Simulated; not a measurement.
# Single-point calculation of GeSe (part 2 of 2)

Continued. System: GeSe (slab, 16 atoms in the cell). Method: DFT PBEsol, scalar-relativistic, plane waves, PAW, no spin polarisation; cutoff 420 eV, 9×8×1 k-mesh, Gaussian smearing of 0.05 eV. The structure derives from an entry of the Crystallography Open Database. It belongs to a series of runs on one base structure; here: (1 0 0) slab cut from the bulk.

Geometry of the input (Å; fractional positions):
```
3.8544  0.0000  0.0000
0.0000  4.2673  0.0000
0.0000  0.0000  33.8678
Ge 0.7500  0.6069  0.2214
Se 0.2500  0.0062  0.2293
Se 0.7500  0.5062  0.2963
Ge 0.2500  0.1069  0.3041
Ge 0.7500  0.8931  0.3796
Se 0.2500  0.4938  0.3875
Se 0.7500  0.9938  0.4544
Ge 0.2500  0.3931  0.4623
Ge 0.7500  0.6069  0.5377
Se 0.2500  0.0062  0.5456
Se 0.7500  0.5062  0.6125
Ge 0.2500  0.1069  0.6204
Ge 0.7500  0.8931  0.6959
Se 0.2500  0.4938  0.7037
Se 0.7500  0.9938  0.7707
Ge 0.2500  0.3931  0.7786
```

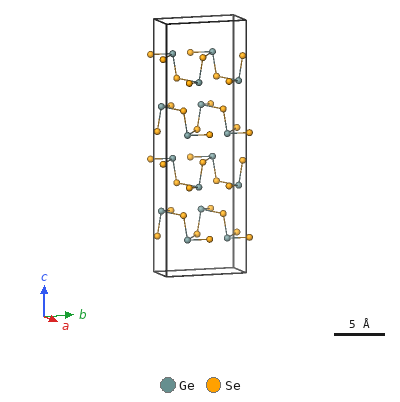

The structure (ball-and-stick view of the 1 × 2 repeat of the cell, with the vacuum cut short, seen slightly off an axis; bonded neighbours outside the cell are drawn too). An atom can appear more than once, as a periodic image.

Output, continued:
```
SCF iter   1: F=—  HF=-77424.992709 eV  |F-HF|=—  |Δ(HF+E_count)|=         —  Δρ=2.10e-3  dr2=9.54e-2  ethr=1.77e-3  p=0.000 e·Å  D=1.92e-13 V/Å  ΔV_dip=-0.00 eV  dr2_dipole=1.23e-9  V_vac-E_F(+/−)=4.23/4.23 eV  ⟨swp⟩=6.0  Hψ=12931  notcnv=0  defer=43
efield: sawtooth ramp at fractional position 0.9800 (placed from the atoms, in the widest stretch of the axis that holds none; the zero of the levels goes with the place), width 0.0400; the density the first Hamiltonian is built on has a dipole p = 0.000 e·Å; the dipole correction subtracts the counter field D = 1.92e-13 V/Å, which shifts the + side's vacuum level by -0.00 eV against the − side's; the planar-averaged density in the ramp window peaks in size at 2.2e-5 e/Å³
preconditioner: auto → Resta (q_TF=auto, 2.371 Å⁻¹)  ε∞=2.1  [insulator: Δε(μ)=0.542 eV  Ē_g=18.577 eV  σ=0.050 eV  W_gap=1.00  n_scr=140 (ndim 8)  ℏωp=19.9 eV  f_vac=0.357  D(μ)=0.00/eV (n_scr^D=0)  ε∞_Penn≈2.1  vacuum switching on, ρ_ref=2.5e-2 e/Å³]
SCF iter   2: F=—  HF=-77424.992676 eV  |F-HF|=—  |Δ(HF+E_count)|=   3.24e-5  Δρ=1.54e-3  dr2=2.81e-1  ethr=3.98e-5  p=-0.000 e·Å  D=-7.18e-6 V/Å  ΔV_dip=0.00 eV  dr2_dipole=1.07e-8  V_vac-E_F(+/−)=4.44/4.44 eV  ⟨swp⟩=2.0  Hψ=5222  notcnv=0  defer=432
SCF iter   3: F=—  HF=-77424.976036 eV  |F-HF|=—  |Δ(HF+E_count)|=   1.66e-2  Δρ=8.68e-4  dr2=5.58e-2  ethr=3.98e-5  p=0.000 e·Å  D=2.16e-6 V/Å  ΔV_dip=-0.00 eV  dr2_dipole=1.17e-9  V_vac-E_F(+/−)=4.13/4.13 eV  ⟨swp⟩=2.4  Hψ=4051  notcnv=0  defer=431
SCF iter   4: F=—  HF=-77424.972406 eV  |F-HF|=—  |Δ(HF+E_count)|=   3.63e-3  Δρ=4.08e-4  dr2=3.89e-3  ethr=2.33e-5  p=0.000 e·Å  D=1.98e-6 V/Å  ΔV_dip=-0.00 eV  dr2_dipole=3.40e-12  V_vac-E_F(+/−)=4.17/4.17 eV  ⟨swp⟩=1.2  Hψ=4127  notcnv=0  defer=409
SCF iter   5: F=—  HF=-77424.972429 eV  |F-HF|=—  |Δ(HF+E_count)|=   2.29e-5  Δρ=1.60e-4  dr2=1.19e-3  ethr=1.62e-6  p=0.000 e·Å  D=3.50e-6 V/Å  ΔV_dip=-0.00 eV  dr2_dipole=2.59e-8  V_vac-E_F(+/−)=4.17/4.17 eV  ⟨swp⟩=2.0  Hψ=3697  notcnv=0  defer=409
SCF iter   6: F=—  HF=-77424.972327 eV  |F-HF|=—  |Δ(HF+E_count)|=   1.02e-4  Δρ=5.27e-5  dr2=3.31e-5  ethr=4.94e-7  p=-0.000 e·Å  D=-1.30e-5 V/Å  ΔV_dip=0.00 eV  dr2_dipole=9.53e-8  V_vac-E_F(+/−)=4.16/4.16 eV  ⟨swp⟩=2.0  Hψ=3733  notcnv=0  defer=409
SCF iter   7: F=—  HF=-77424.972091 eV  |F-HF|=—  |Δ(HF+E_count)|=   2.36e-4  Δρ=2.52e-5  dr2=3.30e-6  ethr=1.38e-8  p=0.000 e·Å  D=3.65e-5 V/Å  ΔV_dip=-0.00 eV  dr2_dipole=6.92e-7  V_vac-E_F(+/−)=4.16/4.16 eV  ⟨swp⟩=2.4  Hψ=4005  notcnv=0  defer=411
SCF iter   8: F=—  HF=-77424.972095 eV  |F-HF|=—  |Δ(HF+E_count)|=   4.06e-6  Δρ=1.43e-5  dr2=1.56e-5  ethr=1.37e-9  p=-0.001 e·Å  D=-1.78e-4 V/Å  ΔV_dip=0.01 eV  dr2_dipole=1.60e-5  V_vac-E_F(+/−)=4.16/4.16 eV  ⟨swp⟩=2.0  Hψ=4003  notcnv=0  defer=414
SCF iter   9: F=—  HF=-77424.972094 eV  |F-HF|=—  |Δ(HF+E_count)|=   1.07e-6  Δρ=5.70e-6  dr2=4.54e-7  ethr=1.37e-9  p=0.000 e·Å  D=2.82e-5 V/Å  ΔV_dip=-0.00 eV  dr2_dipole=3.50e-7  V_vac-E_F(+/−)=4.16/4.16 eV  ⟨swp⟩=2.0  Hψ=3772  notcnv=0  defer=415
SCF iter  10: F=—  HF=-77424.972094 eV  |F-HF|=—  |Δ(HF+E_count)|=   9.95e-8  Δρ=2.10e-6  dr2=1.20e-7  ethr=4.17e-11  p=-0.000 e·Å  D=-3.04e-6 V/Å  ΔV_dip=0.00 eV  dr2_dipole=2.72e-11  V_vac-E_F(+/−)=4.16/4.16 eV  ⟨swp⟩=16.0  Hψ=26175  notcnv=0
SCF iter  11: F=-77424.972094 eV  HF=-77424.972094 eV  |F-HF|=4.53e-8  |Δ(HF+E_count)|=   1.03e-8  Δρ=1.20e-6  dr2=5.53e-8  ethr=4.17e-11  p=0.000 e·Å  D=5.60e-6 V/Å  ΔV_dip=-0.00 eV  dr2_dipole=5.94e-9  V_vac-E_F(+/−)=4.16/4.16 eV  ⟨swp⟩=8.8  Hψ=19964  notcnv=0
SCF 1 converged in 11 iterations: F = -77424.972094 eV  dr2 = 5.53e-8
  greatest PAW one-centre occupation: 1.000 electrons in one spin orbital (limit 2), on the Se atom at site 2 (counted from 0), in its partial waves of l = 2
WARN: The input density's exchange-correlation potential varies sharply where the density is thin. Do not read a vacuum level from v_tot or v_xc, or from such a field of the output density. On a cell that repeats whose density bears no net charge and no dipole along the vacuum's axis use v_es (v_loc + v_h of the components); under efield.dipole_correction with no amplitude use v_es + v_field, which holds any external_charges[].barrier, or the levels of the report's work_function block, which leave it out; under a non-zero efield.amplitude the vacuum is tilted and has no level; on a cell that repeats and bears such a dipole with no correction it is tilted too, and efield.dipole_correction with no amplitude gives each side of its ramp a level where efield: is served; in a cell that repeats whose density bears a net charge (total_charge, or a fill off its count) it is curved and has none; of a slab under crystal.periodic whose density bears no net charge use v_es, which has a level on each side, short of where the two are joined; of another it falls or rises all the way out and has none; of a slab beside external_charges read slab_vacuum_level instead, which it has where they leave it neutral. The grid or the basis barely resolves most such structure, and the values can differ between equally converged runs; as a rule a tighter scf.convergence.dr2_threshold does not remove it. Where the density itself ripples (under the LDA too) a higher basis.ecutwfc lessens it. The files hold the spikes' plane waves up to the density's cutoff. Files: v_tot and the like, and their columns of v_z.tsv (output.write_potential); v_xc and the like, and their columns of v_comp_z.tsv (output.write_potential_components); where files of the output density stand in their place, no point of their own thin density is over the threshold below, and this is of outcome.potential() and, of a run that writes arrays (npy), the arrays of these names. Measured: with its Gaussian average of σ = 0.25 Å subtracted twice, the exchange-correlation potential is over 0.1 eV at 1 of the grid points where the equally averaged density (valence and model cores) is under 1e-3 e/Å³, and 0.122 eV at the most among them, at an averaged density of 1.9e-7 e/Å³. See output.write_potential in the manual, Limitations
SCF converged after 11 iterations
Free energy (F): -77424.972094 eV
Harris-Foulkes:  -77424.972094 eV  (|F-HF|=4.53e-8)
Internal energy: -77424.972094 eV  (E = F + TS)
E sigma→0 (E₀):  -77424.972094 eV
Fermi energy:    4.459003 eV
Dipole field:    D = -0.000057 V/Å  (p = -0.000174 e·Å, saw-weighted, corrected)
Work function:   Φ+ = 4.1613 eV   Φ− = 4.1594 eV
Levels:          The Fermi level and band energies are counted from a zero that moves with the ramp; work functions are not
--- Per-component energies (eV) ---
  E_band       = -5255.012960
  E_kinetic    = 1825.539824
  E_local      = -285597.123502  (includes V_loc(G=0)·N_el)
  E_nonlocal   = -1413.421311
  E_hartree    = 140961.032156
  E_xc         = -1424.796493
  E_vxc        = -1298.857793  (∫ρ·V_xc dr)
  E_paw        = -30737.439707  (= ΣΔE_a)
  E_vpaw       = -693.204270  (= ΣTr[D̂ρ^β])
  E_aug_tail   = -0.002499  (compensation charges beyond the density's cutoff)
  E_efield     = 0.000000  (sawtooth field / dipole correction)
  E_vefield    = 0.000000  (∫n·V_field dr)
  E_ewald      = 98945.828345
  E_core_change = 15.411093  (= ΣΔE_core)
  E_smearing   = -0.000000  (= −TS)
  E_closure    = -0.000000  (closes the sum)
  Σ components = -77424.972094   (vs F -77424.972094, Δ=0.00e0)
--- Forces (eV/Å), atoms counted from 1 ---
  atom   1  Ge    -0.00000000    -0.06204511     0.34166285
  atom   2  Se     0.00000000     0.04121954    -0.08651263
  atom   3  Se     0.00000000     0.03634688    -0.15392976
  atom   4  Ge    -0.00000000    -0.02620605    -0.07914488
  atom   5  Ge     0.00000000    -0.00836226    -0.00527419
  atom   6  Se    -0.00000000     0.01982225     0.00131351
  atom   7  Se    -0.00000000     0.00394919    -0.00373202
  atom   8  Ge     0.00000000    -0.00543876    -0.00083455
  atom   9  Ge    -0.00000000     0.00544274     0.00090860
  atom  10  Se     0.00000000    -0.00395871     0.00368916
  atom  11  Se     0.00000000    -0.01981454    -0.00134570
  atom  12  Ge    -0.00000000     0.00836035     0.00526983
  atom  13  Ge     0.00000000     0.02621317     0.07902217
  atom  14  Se     0.00000000    -0.03637171     0.15404389
  atom  15  Se    -0.00000000    -0.04118972     0.08664057
  atom  16  Ge     0.00000000     0.06202839    -0.34175003
  max |Σ_I F_I| component: 2.68e-5 eV/Å
--- Stress (GPa, compression-positive) ---
        0.000080      -0.000000      -0.000000
       -0.000000       0.037335       0.051730
       -0.000000       0.051730      -0.471265
  P = ⅓ Tr σ = -0.1446 GPa (-1.446 kbar)
--- Band table (eV; the first three rows and the last of 25) ---
  k-point 0: bands = ["-43.6139", "-43.6137", "-43.6122", "-43.6121", "-43.6039", "-43.6037", "-43.6023", "-43.6021", "-43.5846", "-43.5846", "-43.5832", "-43.5832", "-43.5830", "-43.5827", "-43.5815", "-43.5812", "-43.5731", "-43.5730", "-43.5714", "-43.5714", "-43.5713", "-43.5712", "-43.5614", "-43.5613", "-43.5551", "-43.5550", "-43.5523", "-43.5522", "-43.5429", "-43.5428", "-43.4708", "-43.4707", "-43.4691", "-43.4690", "-43.4301", "-43.4300", "-43.4277", "-43.4276", "-43.4147", "-43.4145", "-20.5079", "-20.5052", "-20.5042", "-20.5022", "-20.4998", "-20.4997", "-20.4982", "-20.4981", "-20.4805", "-20.4800", "-20.4767", "-20.4732", "-20.4731", "-20.4644", "-20.4639", "-20.4584", "-20.4568", "-20.4568", "-20.4553", "-20.4546", "-20.4520", "-20.4519", "-20.4502", "-20.4501", "-20.4255", "-20.4255", "-20.4161", "-20.4160", "-20.4143", "-20.4141", "-20.4105", "-20.4105", "-20.4023", "-20.4022", "-20.3905", "-20.3904", "-20.3782", "-20.3781", "-20.3687", "-20.3686", "-10.5821", "-10.4452", "-10.2736", "-10.1658", "-9.1184", "-8.8648", "-8.6333", "-8.5061", "-3.9418", "-3.7622", "-3.5118", "-3.3070", "-1.7406", "-1.4876", "-1.3683", "-1.3360", "-1.2828", "-0.8859", "-0.3008", "0.2170", "0.4177", "0.4909", "0.5119", "0.6623", "0.8093", "0.8496", "0.8575", "1.0008", "1.8954", "1.9985", "2.0361", "2.1748", "2.2175", "2.4315", "2.5008", "2.5839", "3.3616", "3.6307", "3.8621", "3.8805", "4.7506", "5.5204", "6.4456", "6.5113", "6.5544", "6.7278", "6.7419", "7.0815", "7.1614", "7.3051", "7.5682", "7.7206", "7.7294", "7.9198", "8.1926", "8.4064", "8.4511", "8.5566", "9.1982", "9.2179", "9.3660", "9.4788", "9.6160", "9.6498"]
  k-point 1: bands = ["-43.6139", "-43.6137", "-43.6122", "-43.6121", "-43.6039", "-43.6037", "-43.6023", "-43.6021", "-43.5846", "-43.5846", "-43.5832", "-43.5831", "-43.5830", "-43.5827", "-43.5815", "-43.5812", "-43.5731", "-43.5730", "-43.5714", "-43.5714", "-43.5713", "-43.5712", "-43.5614", "-43.5613", "-43.5550", "-43.5550", "-43.5523", "-43.5522", "-43.5429", "-43.5428", "-43.4708", "-43.4707", "-43.4691", "-43.4690", "-43.4301", "-43.4300", "-43.4277", "-43.4276", "-43.4147", "-43.4145", "-20.5078", "-20.5051", "-20.5045", "-20.5023", "-20.4998", "-20.4997", "-20.4984", "-20.4983", "-20.4801", "-20.4794", "-20.4767", "-20.4731", "-20.4729", "-20.4644", "-20.4639", "-20.4584", "-20.4568", "-20.4567", "-20.4553", "-20.4547", "-20.4521", "-20.4521", "-20.4503", "-20.4502", "-20.4251", "-20.4250", "-20.4162", "-20.4160", "-20.4145", "-20.4144", "-20.4105", "-20.4104", "-20.4024", "-20.4023", "-20.3902", "-20.3900", "-20.3783", "-20.3781", "-20.3688", "-20.3687", "-10.4999", "-10.3646", "-10.1947", "-10.0876", "-9.1021", "-8.8593", "-8.6407", "-8.5233", "-4.2495", "-4.0285", "-3.7189", "-3.4477", "-2.2242", "-1.9791", "-1.7757", "-1.7292", "-1.2196", "-0.6902", "-0.0265", "0.5460", "0.5886", "0.6131", "0.7614", "0.8731", "0.9540", "1.0222", "1.0951", "1.2003", "1.9515", "2.2202", "2.2742", "2.3334", "2.4642", "2.5542", "2.6061", "2.8630", "3.1563", "3.4638", "3.7437", "3.8323", "4.7807", "5.5743", "6.4275", "6.5467", "6.6830", "6.7491", "6.8912", "6.9127", "7.0255", "7.0607", "7.2453", "7.3181", "7.4553", "7.7620", "7.7731", "8.0844", "8.5160", "8.6767", "8.7428", "9.1180", "9.1594", "9.2432", "9.3406", "9.4371"]
  k-point 2: bands = ["-43.6139", "-43.6137", "-43.6122", "-43.6121", "-43.6039", "-43.6037", "-43.6023", "-43.6021", "-43.5846", "-43.5846", "-43.5832", "-43.5831", "-43.5830", "-43.5826", "-43.5815", "-43.5812", "-43.5731", "-43.5730", "-43.5714", "-43.5714", "-43.5713", "-43.5712", "-43.5614", "-43.5613", "-43.5550", "-43.5550", "-43.5523", "-43.5522", "-43.5429", "-43.5428", "-43.4708", "-43.4707", "-43.4691", "-43.4690", "-43.4301", "-43.4300", "-43.4277", "-43.4276", "-43.4147", "-43.4145", "-20.5073", "-20.5051", "-20.5047", "-20.5025", "-20.5000", "-20.4998", "-20.4989", "-20.4988", "-20.4789", "-20.4779", "-20.4768", "-20.4727", "-20.4725", "-20.4643", "-20.4641", "-20.4585", "-20.4570", "-20.4564", "-20.4553", "-20.4548", "-20.4526", "-20.4525", "-20.4505", "-20.4504", "-20.4241", "-20.4240", "-20.4162", "-20.4161", "-20.4151", "-20.4150", "-20.4103", "-20.4103", "-20.4026", "-20.4025", "-20.3893", "-20.3892", "-20.3784", "-20.3782", "-20.3690", "-20.3689", "-10.2648", "-10.1351", "-9.9703", "-9.8637", "-9.0934", "-8.8807", "-8.6974", "-8.6059", "-4.7728", "-4.5067", "-4.1324", "-3.7599", "-3.1985", "-2.8614", "-2.5550", "-2.3664", "-0.9793", "-0.3409", "0.4242", "0.9040", "1.0267", "1.0452", "1.1422", "1.2288", "1.3640", "1.5449", "1.5784", "1.7533", "2.0742", "2.3082", "2.5109", "2.5823", "2.6200", "2.6686", "2.9853", "3.1534", "3.3766", "3.5075", "3.6835", "3.7320", "5.0697", "5.6327", "5.8391", "6.0083", "6.1627", "6.2542", "6.4051", "6.6312", "6.6666", "6.7106", "6.9593", "7.1397", "7.2859", "7.3745", "7.3800", "7.7666", "8.0728", "8.1956", "8.4594", "8.5600", "8.7788", "8.7895", "8.9889", "9.1536"]
  k-point 24: bands = ["-43.6140", "-43.6139", "-43.6118", "-43.6117", "-43.6040", "-43.6038", "-43.6019", "-43.6017", "-43.5847", "-43.5847", "-43.5828", "-43.5828", "-43.5828", "-43.5827", "-43.5815", "-43.5814", "-43.5731", "-43.5729", "-43.5717", "-43.5715", "-43.5711", "-43.5710", "-43.5613", "-43.5612", "-43.5550", "-43.5549", "-43.5524", "-43.5523", "-43.5428", "-43.5427", "-43.4710", "-43.4708", "-43.4687", "-43.4686", "-43.4301", "-43.4299", "-43.4279", "-43.4277", "-43.4146", "-43.4144", "-20.5112", "-20.5105", "-20.5060", "-20.5059", "-20.4979", "-20.4974", "-20.4934", "-20.4932", "-20.4799", "-20.4792", "-20.4725", "-20.4721", "-20.4693", "-20.4681", "-20.4661", "-20.4654", "-20.4595", "-20.4594", "-20.4535", "-20.4527", "-20.4506", "-20.4504", "-20.4463", "-20.4463", "-20.4239", "-20.4238", "-20.4188", "-20.4188", "-20.4161", "-20.4161", "-20.4083", "-20.4082", "-20.3998", "-20.3997", "-20.3875", "-20.3873", "-20.3816", "-20.3814", "-20.3667", "-20.3665", "-8.8280", "-8.8092", "-8.8062", "-8.7251", "-8.7034", "-8.7016", "-8.6084", "-8.6082", "-4.0852", "-4.0587", "-4.0371", "-3.7862", "-3.7559", "-3.7475", "-3.6990", "-3.6872", "-1.3825", "-1.3822", "-1.1558", "-1.0792", "-0.8500", "-0.8488", "-0.8388", "-0.8294", "-0.1195", "-0.0724", "-0.0607", "0.0608", "0.3311", "0.3365", "0.6257", "0.6329", "1.7780", "1.8221", "2.1955", "2.3093", "2.5573", "2.5951", "2.6021", "2.6165", "6.5323", "6.5971", "6.6404", "6.7100", "6.9352", "7.0261", "7.3783", "7.4625", "8.8113", "8.8212", "9.0538", "9.0914", "9.1075", "9.1943", "9.2288", "9.2850", "9.6237", "9.6566", "10.1568", "10.1932", "10.7661", "10.9046", "11.0580", "11.0628"]
```

Key numbers:

```csv
quantity,value
outcome,converged
electrons treated,240
free energy,−77424.9721 eV
"vacuum level above the Fermi level, top face",4.16 eV
"vacuum level above the Fermi level, bottom face",4.16 eV
Fermi energy,4.459 eV
gap on the k-point mesh,0.59 eV
vacuum level above the Fermi level (upper face),4.16 eV
largest force (length of the vector),0.347 eV/Å
hardware,"2 threads of Arm Neoverse V2, 24 GiB of memory available, shared host"
wall time,3.7 min (CPU time 7.4 min)
peak memory,1.9 GiB
```

Remarks:

Warnings of the run: the exchange-correlation potential is rough where the density is thin.
